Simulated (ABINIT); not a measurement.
**Geometry relaxation of ZrSnTe (part 1 of 5)**

System: ZrSnTe (P4/nmm, 6 atoms in the cell).
Method: Kohn-Sham DFT of a periodic cell, LDA, JTH PAW LDA v2.0, no spin polarisation (ABINIT 10.8.3).

The structure derives from a Materials Project entry.

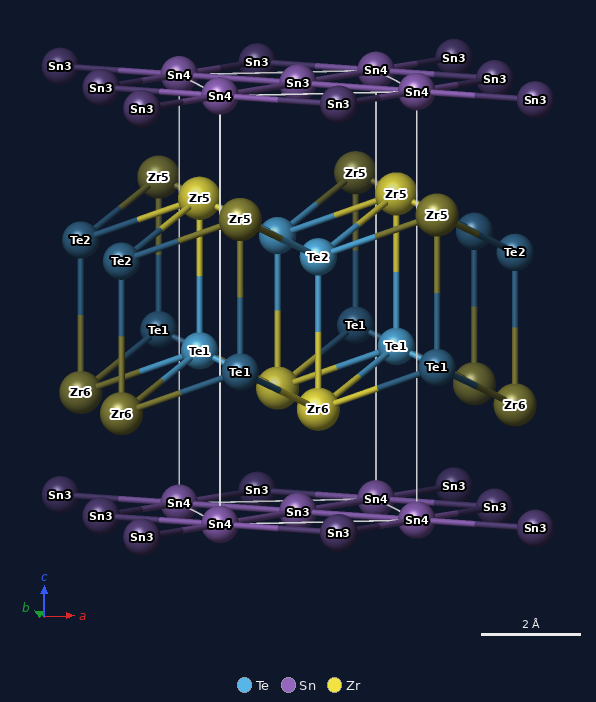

Figure 1. The structure as given in the input (ball-and-stick view of the cell of the calculation, seen slightly off an axis; neighbours outside the cell are drawn fainter; atoms are numbered from 1 in the order of the input). An atom can appear more than once, as a periodic image.

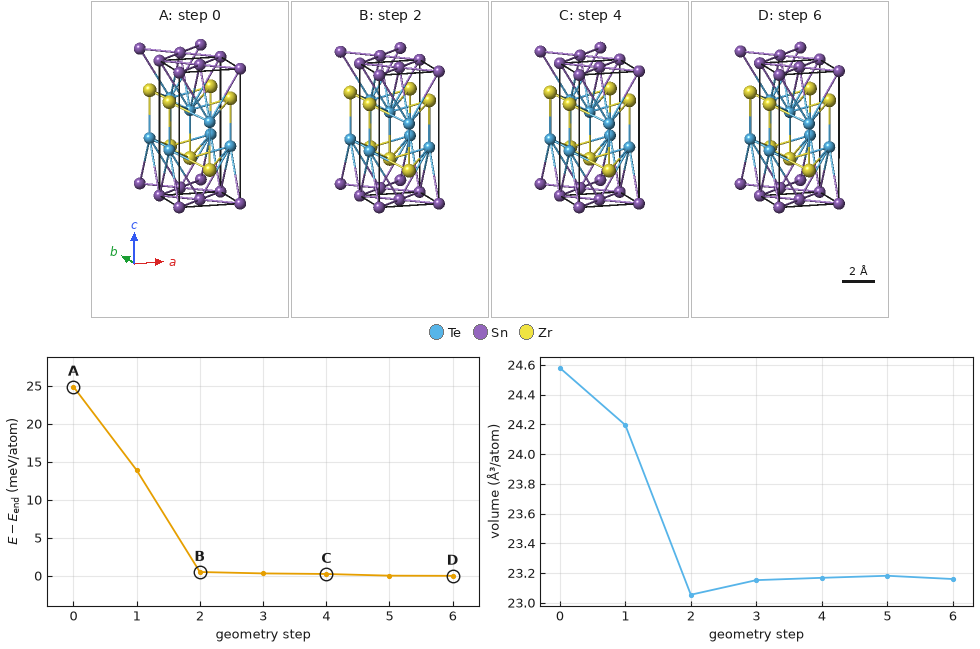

Figure 2. Frames of the relaxation (ball-and-stick view of the cell of the calculation, repeated 1 × 2 × 1, seen slightly off an axis) above the curves, on which the letters mark them (steps are counted from 0).

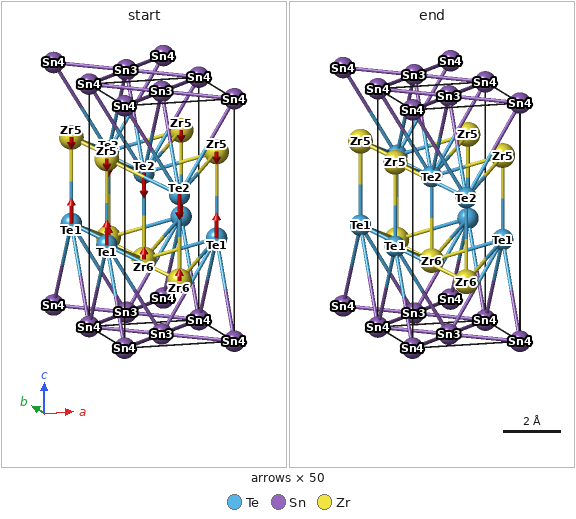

Figure 3. Before (left) and after (right) the relaxation, at one scale (ball-and-stick view of the cell of the calculation, repeated 1 × 2 × 1, seen slightly off an axis). The red arrows give the displacements (without the part carried along by the change of the cell), magnified 50 times. The largest moves relative to the cell, 0.019 Å, are those of Te1 and Te2. By element the largest moves are Te 0.019 Å, Zr 0.009 Å. Sn stays in place. The volume changes by −5.8 %, with a = b 4.097 → 4.012 Å (−2.1 %), c 8.786 → 8.635 Å (−1.7 %). Among the contacts that change: Te1–Zr5 3.126 → 3.045 Å, Sn3–Sn4 2.897 → 2.837 Å, Te1–Zr6 3.074 → 3.014 Å, Te1–Sn3 3.921 → 3.866 Å. The space group stays P4/nmm (No. 129). After 6 geometry steps the energy has fallen by 24.9 meV per atom. Largest force component: 0.1 eV/Å at the start, 0.0082 eV/Å at the end. (Atoms are counted from 1 in the order of the input.)

The input and output of the run follow.

Input
```
pp_dirpath "./"
pseudos "Te.LDA_PW-JTH.xml, Sn.LDA_PW-JTH.xml, Zr.LDA_PW-JTH.xml"

acell 3*1.0 Angstrom
rprim
     4.0970792600     0.0000000000     0.0000000000
     0.0000000000     4.0970792600     0.0000000000
     0.0000000000     0.0000000000     8.7858365800
ntypat 3
znucl 52 50 40
natom 6
typat 1 1 2 2 3 3
xred
     0.0000000000     0.5000000000     0.3805865400
     0.5000000000     0.0000000000     0.6194134600
     0.5000000000     0.5000000000     0.0000000000
     0.0000000000     0.0000000000     0.0000000000
     0.0000000000     0.5000000000     0.7364346300
     0.5000000000     0.0000000000     0.2635653700
chkprim 0
chksymtnons 0
tolsym 1.0e-6

ecut 598.650497 eV
pawecutdg 44.0

kptopt 1
ngkpt 5 5 2
nshiftk 1
shiftk 0.0 0.0 0.0

ixc 7

nband 39
occopt 3
tsmear 0.05 eV

nstep 100
tolvrs 1.0e-9

iomode 3
prtwf 0
prtden 0
prteig 0
prtebands 0
enunit 2

ionmov 2
ntime 60
tolmxf 0.0005
optcell 2
dilatmx 1.08
ecutsm 0.5
```

Command:
```bash
mpirun --bind-to none -np 4 abinit run.abi > log 2>&1
```

Output
```
.Version 10.8.3 of ABINIT
 Symmetries : space group P4/n m m (#129); Bravais tP (primitive tetrag.)
================================================================================
 Values of the parameters that define the memory need of the present run
     intxc =       0    ionmov =       2      iscf =      17    lmnmax =      18
     lnmax =       6     mgfft =      80  mpssoang =       3    mqgrid =    5355
     natom =       6  nloc_mem =       2    nspden =       1   nspinor =       1
    nsppol =       1      nsym =      16    n1xccc =       1    ntypat =       3
    occopt =       3   xclevel =       1
       mpw =        6216          nfft =      103680          nkpt =          12
Pmy_natom=         2
 PAW method is used; the additional fine FFT grid is defined by:
   mgfftf=       108    nfftf =    270000
================================================================================
================================================================================

--------------------------------------------------------------------------------
------------- Echo of variables that govern the present computation ------------
--------------------------------------------------------------------------------
 -outvars: echo values of preprocessed input variables --------
            acell      1.8897261259E+00  1.8897261259E+00  1.8897261259E+00 Bohr
              amu      1.27600000E+02  1.18710000E+02  9.12240000E+01
          chkprim           0
      chksymtnons           0
          dilatmx      1.08000000E+00
             ecut      2.20000000E+01 Hartree
           ecutsm      5.00000000E-01 Hartree
           enunit           2
           ionmov           2
              ixc           7
         kptrlatt        5    0    0      0    5    0      0    0    2
          kptrlen      3.32056498E+01
            natom           6
            nband          39
            ngfft          36      36      80
          ngfftdg          50      50     108
             nkpt          12
            nstep         100
             nsym          16
            ntime          60
           ntypat           3
           occopt           3
          optcell           2
        pawecutdg      4.40000000E+01 Hartree
           prtden           0
        prtebands           0
           prteig           0
            prtwf           0
            rprim      4.0970792600E+00  0.0000000000E+00  0.0000000000E+00
                       0.0000000000E+00  4.0970792600E+00  0.0000000000E+00
                       0.0000000000E+00  0.0000000000E+00  8.7858365800E+00
          spgroup         129
           tolmxf      5.00000000E-04
           tolsym      1.00000000E-06
           tolvrs      1.00000000E-09
           tsmear      1.83746611E-03 Hartree
            typat      1  1  2  2  3  3
           useylm           1
           xangst      0.0000000000E+00  2.0485396300E+00  3.3437711450E+00
                       2.0485396300E+00  0.0000000000E+00  5.4420654350E+00
                       2.0485396300E+00  2.0485396300E+00  0.0000000000E+00
                       0.0000000000E+00  0.0000000000E+00  0.0000000000E+00
                       0.0000000000E+00  2.0485396300E+00  6.4701943110E+00
                       2.0485396300E+00  0.0000000000E+00  2.3156422690E+00
            xcart      0.0000000000E+00  3.8711788588E+00  6.3188116917E+00
                       3.8711788588E+00  0.0000000000E+00  1.0284013231E+01
                       3.8711788588E+00  3.8711788588E+00  0.0000000000E+00
                       0.0000000000E+00  0.0000000000E+00  0.0000000000E+00
                       0.0000000000E+00  3.8711788588E+00  1.2226895229E+01
                       3.8711788588E+00  0.0000000000E+00  4.3759296939E+00
             xred      0.0000000000E+00  5.0000000000E-01  3.8058654000E-01
                       5.0000000000E-01  0.0000000000E+00  6.1941346000E-01
                       5.0000000000E-01  5.0000000000E-01  0.0000000000E+00
                       0.0000000000E+00  0.0000000000E+00  0.0000000000E+00
                       0.0000000000E+00  5.0000000000E-01  7.3643463000E-01
                       5.0000000000E-01  0.0000000000E+00  2.6356537000E-01
            znucl       52.00000   50.00000   40.00000

================================================================================

 chkinp: Checking input parameters for consistency.

================================================================================
== DATASET  1 ==================================================================

--- !DatasetInfo
iteration_state: {dtset: 1, }
dimensions: {natom: 6, nkpt: 12, mband: 39, nsppol: 1, nspinor: 1, nspden: 1, mpw: 6216, }
cutoff_energies: {ecut:  22.0, pawecutdg:  44.0, }
electrons: {nelect:   6.40000000E+01, charge:   0.00000000E+00, occopt:   3.00000000E+00, tsmear:   1.83746611E-03, }
meta: {optdriver: 0, ionmov: 2, optcell: 2, iscf: 17, paral_kgb: 0, }
...

 Exchange-correlation functional for the present dataset will be:
  LDA: Perdew-Wang 92 LSD fit to Ceperley-Alder data - ixc=7
  J.P.Perdew and Y.Wang, PRB 45, 13244 (1992)

 Real(R)+Recip(G) space primitive vectors, cartesian coordinates (Bohr,Bohr^-1):
 R(1)=  7.7423577  0.0000000  0.0000000  G(1)=  0.1291596  0.0000000  0.0000000
 R(2)=  0.0000000  7.7423577  0.0000000  G(2)=  0.0000000  0.1291596  0.0000000
 R(3)=  0.0000000  0.0000000 16.6028249  G(3)=  0.0000000  0.0000000  0.0602307
 Unit cell volume ucvol=  9.9524145E+02 bohr^3
 Angles (23,13,12)=  9.00000000E+01  9.00000000E+01  9.00000000E+01 degrees

 Coarse grid specifications (used for wave-functions):

 getcut: wavevector=  0.0000  0.0000  0.0000  ngfft=  36  36  80
         ecut(hartree)=     25.661   => boxcut(ratio)=   2.03906

 Fine grid specifications (used for densities):

 getcut: wavevector=  0.0000  0.0000  0.0000  ngfft=  50  50 108
         ecut(hartree)=     51.322   => boxcut(ratio)=   2.00254

--- Pseudopotential description ------------------------------------------------
- pspini: atom type   1  psp file is ./Te.LDA_PW-JTH.xml
 Pseudopotential format is: paw10
 basis_size (lnmax)=  4 (lmn_size=  8), orbitals=   0   0   1   1
 Spheres core radius: rc_sph= 2.31107438
 Shapefunction is SIN type: shapef(r)=[sin(pi*r/rshp)/(pi*r/rshp)]**2
 Radius for shape functions =  2.10488624
 Compensation charge density is not taken into account in XC energy/potential

- pspini: atom type   2  psp file is ./Sn.LDA_PW-JTH.xml
 Pseudopotential format is: paw10
 basis_size (lnmax)=  6 (lmn_size= 18), orbitals=   0   0   1   1   2   2
 Spheres core radius: rc_sph= 2.51086398
 Shapefunction is BESSEL type: shapef(r,l)=aa(1,l)*jl(q(1,l)*r)+aa(2,l)*jl(q(2,l)*r)
 Radius for shape functions =  1.40702157
 Compensation charge density is not taken into account in XC energy/potential

- pspini: atom type   3  psp file is ./Zr.LDA_PW-JTH.xml
 Pseudopotential format is: paw10
 basis_size (lnmax)=  6 (lmn_size= 18), orbitals=   0   0   1   1   2   2
 Spheres core radius: rc_sph= 2.22030268
 Shapefunction is BESSEL type: shapef(r,l)=aa(1,l)*jl(q(1,l)*r)+aa(2,l)*jl(q(2,l)*r)
 Radius for shape functions =  2.22030268
 Compensation charge density is not taken into account in XC energy/potential

   1.90937047E+04                                ecore*ucvol(ha*bohr**3)
--------------------------------------------------------------------------------

================================================================================

=== [ionmov= 2] Broyden-Fletcher-Goldfarb-Shanno method (forces)
================================================================================

--- Iteration: ( 1/60) Internal Cycle: (1/1)
--------------------------------------------------------------------------------

---SELF-CONSISTENT-FIELD CONVERGENCE--------------------------------------------

--- !BeginCycle
iteration_state: {dtset: 1, itime: 1, icycle: 1, }
solver: {iscf: 17, nstep: 100, nline: 4, wfoptalg: 10, }
tolerances: {tolvrs: 1.00E-09, }
...

     iter   Etot(hartree)      deltaE(h)  residm     nres2
 ETOT  1  -251.79959509214    -2.518E+02 1.762E-01 1.872E+01
 ETOT  2  -252.12977119362    -3.302E-01 2.595E-02 4.830E+00
 ETOT  3  -252.12557124517     4.200E-03 6.678E-03 1.057E+00
 ETOT  4  -252.12509673121     4.745E-04 6.597E-03 2.103E-02
 ETOT  5  -252.12507369975     2.303E-05 5.622E-03 5.168E-03
 ETOT  6  -252.12507129130     2.408E-06 2.926E-03 4.461E-04
 ETOT  7  -252.12507203241    -7.411E-07 2.693E-03 4.855E-05
 ETOT  8  -252.12507202669     5.720E-09 1.392E-03 4.026E-06
 ETOT  9  -252.12507205407    -2.738E-08 1.523E-03 4.970E-07
 ETOT 10  -252.12507205937    -5.301E-09 1.052E-03 3.338E-08
 ETOT 11  -252.12507206073    -1.357E-09 1.048E-03 2.995E-09
 ETOT 12  -252.12507206101    -2.839E-10 6.580E-04 1.070E-10

 At SCF step   12       nres2   =  1.07E-10 < tolvrs=  1.00E-09 =>converged.

 Cartesian components of stress tensor (hartree/bohr^3)
  sigma(1 1)=  1.80951553E-04  sigma(3 2)=  0.00000000E+00
  sigma(2 2)=  1.80951553E-04  sigma(3 1)=  0.00000000E+00
  sigma(3 3)=  1.62696584E-04  sigma(2 1)=  0.00000000E+00

--- !ResultsGS
iteration_state: {dtset: 1, itime: 1, icycle: 1, }
comment   : Summary of ground state results
lattice_vectors:
- [  7.7423577,   0.0000000,   0.0000000, ]
- [  0.0000000,   7.7423577,   0.0000000, ]
- [  0.0000000,   0.0000000,  16.6028249, ]
lattice_lengths: [   7.74236,    7.74236,   16.60282, ]
lattice_angles: [ 90.000,  90.000,  90.000, ] # degrees, (23, 13, 12)
lattice_volume:   9.9524145E+02
convergence: {deltae: -2.839E-10, res2:  1.070E-10, residm:  6.580E-04, diffor: null, }
etotal    :  -2.52125072E+02
entropy   :   0.00000000E+00
fermie    :   1.26633844E-01
cartesian_stress_tensor: # hartree/bohr^3
- [  1.80951553E-04,   0.00000000E+00,   0.00000000E+00, ]
- [  0.00000000E+00,   1.80951553E-04,   0.00000000E+00, ]
- [  0.00000000E+00,   0.00000000E+00,   1.62696584E-04, ]
pressure_GPa:  -5.1448E+00
xred      :
- [  0.0000E+00,   5.0000E-01,   3.8059E-01, Te]
- [  5.0000E-01,   0.0000E+00,   6.1941E-01, Te]
- [  5.0000E-01,   5.0000E-01,   0.0000E+00, Sn]
- [  0.0000E+00,   0.0000E+00,   0.0000E+00, Sn]
- [  0.0000E+00,   5.0000E-01,   7.3643E-01, Zr]
- [  5.0000E-01,   0.0000E+00,   2.6357E-01, Zr]
cartesian_forces: # hartree/bohr
- [  6.79259845E-32,  -1.01888977E-31,   1.96326714E-03, ]
- [  6.79259845E-32,  -1.01888977E-31,  -1.96326714E-03, ]
- [  6.79259845E-32,  -1.01888977E-31,  -0.00000000E+00, ]
- [  6.79259845E-32,  -1.01888977E-31,  -0.00000000E+00, ]
- [ -1.35851969E-31,  -1.01888977E-31,  -6.01362148E-04, ]
- [ -1.35851969E-31,   5.09444884E-31,   6.01362148E-04, ]
force_length_stats: {min:   1.22455310E-31, max:   1.96326714E-03, mean:   8.54876429E-04, }
...

 Integrated electronic density in atomic spheres:
 ------------------------------------------------
 Atom  Sphere_radius  Integrated_density
    1        2.31107          3.17765412
    2        2.31107          3.17765412
    3        2.51086         12.10619581
    4        2.51086         12.10619581
    5        2.22030          8.97906070
    6        2.22030          8.97906070

---OUTPUT-----------------------------------------------------------------------
```

Cost: the LDA cell relaxation behind this (6 atoms in its input) needed 3.5 min (wall time) on 4 MPI ranks of Arm Neoverse V2. The host was shared with other jobs.
